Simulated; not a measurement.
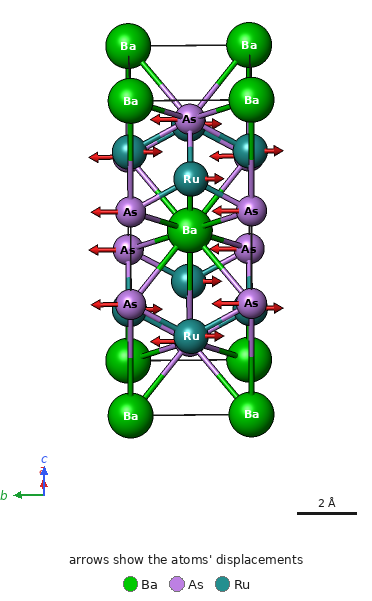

One vibrational mode of crystalline BaAs$_{2}$Ru$_{2}$ at the zone centre. The red arrows give the relative displacements of the atoms. A ball-and-stick model of the conventional cell (2 times the calculation's cell), seen from a free direction. Lengths and directions refer to the drawn axes.

Computed with an electronic-structure code, DFT LDA, scalar-relativistic, plane waves, PAW. Settings: plane-wave cutoff 420 eV; k-point mesh 12 × 12 × 12; occupations fermi dirac; smearing width 0.15 eV; no spin polarisation.

The frequencies depend somewhat on the k-mesh and the smearing.

Describe the mode and give its frequency.

Answer. This is the E_u mode (doubly degenerate; one member of the set is drawn) at 8.00 THz, optical level 7 of 8, counted from below, infrared-active by symmetry. The As sublattice moves against the Ru and Ba sublattices, along b; it stretches short As–Ru bonds (2.39 Å); the kinetic energy is shared as As 60 %, Ru 40 %. In this calculation the crystal has no gap, so free carriers would screen its infrared response.

The LDA phonon run behind this needed 15 min of wall time on 2 threads of Arm Neoverse V1, with a peak memory of 3.9 GiB. Command: `dft run input.yaml --threads 2 --pin off --max-ram 6144MiB --backend cpu --events-out ev --progress --plain --runs-dir out`. The host was shared, and the program was a development build.
